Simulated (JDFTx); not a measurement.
**A series of single points on Ir**

System: Ir (1 atom in the cell).
Method: Kohn-Sham DFT of a periodic cell, LDA, PseudoDojo-SR-LDA-0.4.1-standard, no spin polarisation (JDFTx 1.7.0 (patched build)).

The 7 runs differ only in the geometry, by an even scaling of the cell at fixed fractional positions. The structure derives from an entry of the Crystallography Open Database.

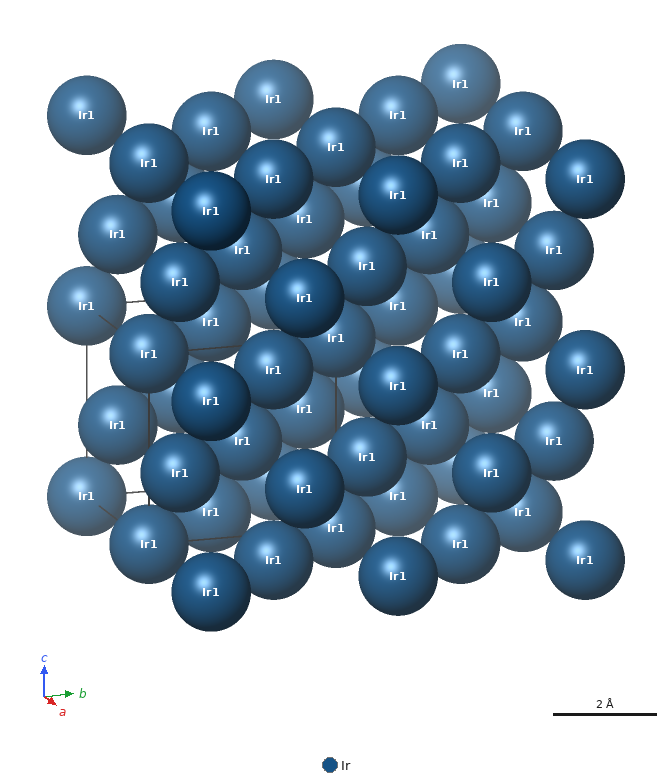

Figure 1. The structure of run 4 (spheres-only view of the cell 4 times as large as that of the calculation, set on its symmetry axes, repeated 2 × 2 × 2, seen slightly off an axis; atoms are numbered from 1 in the order of the input). An atom can appear more than once, as a periodic image.

## Input of run 4
```
lattice Face-Centered Cubic 7.2399187287
coords-type Lattice
ion Ir     0.0000000000     0.0000000000     0.0000000000 1

ion-species pseudo/Ir.upf
elec-cutoff 28
elec-ex-corr lda-PW
kpoint-folding 12 12 12
elec-smearing Fermi 0.0018374661
elec-n-bands 14
electronic-SCF nIterations 100 energyDiffThreshold 1e-09
electronic-minimize nIterations 30 energyDiffThreshold 1e-7
forces-output-coords Cartesian

dump-name run.$VAR
dump End Ecomponents EigStats BandEigs Kpoints Forces Stress
```

Command:
```bash
jdftx -c 1 -i Ir.in -o Ir.out
```

Lattice vectors (Å) and fractional positions of run 4:
```
   0.000000    1.915600    1.915600
   1.915600    0.000000    1.915600
   1.915600    1.915600    0.000000
Ir  0.000000  0.000000  0.000000
```

Run 3 has the same physical settings and fractional positions; its lattice vectors (Å) are:
```
   0.000000    1.902743    1.902743
   1.902743    0.000000    1.902743
   1.902743    1.902743    0.000000
```

## Results, with one run withheld

| run | volume per atom (Å³) | free energy per atom, from the lowest run given (meV) | pressure (GPa) |
| --- | --- | --- | --- |
| 1 | 13.215 | 27.43 | 18.19 |
| 2 | 13.496 | 2.28 | 8.15 |
| 3 | 13.778 | ? | ? |
| 4 | 14.059 | 0.00 | −8.60 |
| 5 | 14.340 | 19.27 | −15.54 |
| 6 | 14.621 | 49.98 | −21.67 |
| 7 | 14.902 | 90.85 | −27.08 |

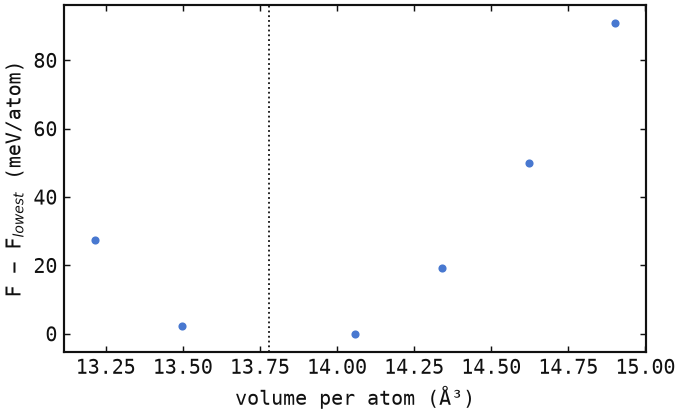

Figure 2. Free energy per atom of the runs given; the dotted line marks run 3.

Fit the runs given and predict run 3.

A cubic polynomial in V^(−2/3) (the Birch–Murnaghan form), fitted to the 6 runs given, misses them by at most 0.01 meV per atom. With x = V^(−2/3) − 0.17146 Å⁻², it reads F = 1.2699 − 6230.4 x + 1.2791e+06 x² + 4.0099e+06 x³ (meV per atom). At run 3 it gives −6.24 meV per atom, and the run itself gives −6.20. The slope of the fit gives a pressure −dF/dV of 0.46 GPa there, and the run prints −0.74 GPa. The two needn't agree exactly: the fit is approximate, and the printed stress carries an error of its own. The fit has its minimum at 13.793 Å³ per atom, where V d²F/dV² gives 408 GPa: the bulk modulus at this level, since symmetry fixes the shape and the positions.

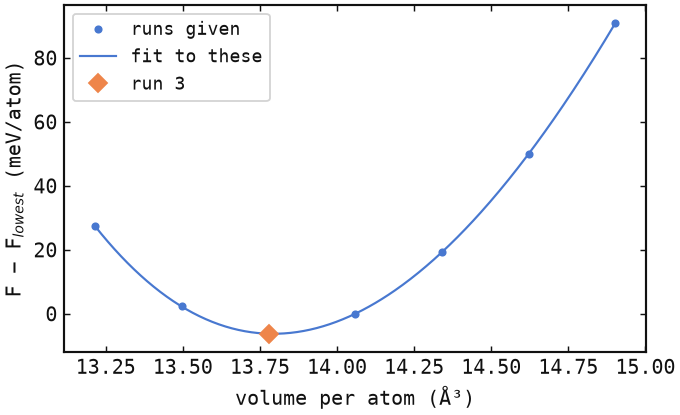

Figure 3. The fit and the withheld run.

## Some lines of the output (run 3)
```
[...]
unit cell volume = 92.9752
     Etot =     -106.8556560309068004
        F =     -106.8558224979838798
	HOMO-LUMO gap: +0.000953
	Optical gap  : +0.032144 at state 34 ( [ +0.000000 +0.333333 +0.333333 ] spin 0 )
```

Notes: Spin–orbit coupling is left out, which matters for Ir.

Cost: 7 timed runs behind this (LDA equation of state) took 16 to 25 s of wall time each (median 23 s), on one thread of AMD EPYC 7R43 (Zen 3). The hosts were shared, so the times are rough.
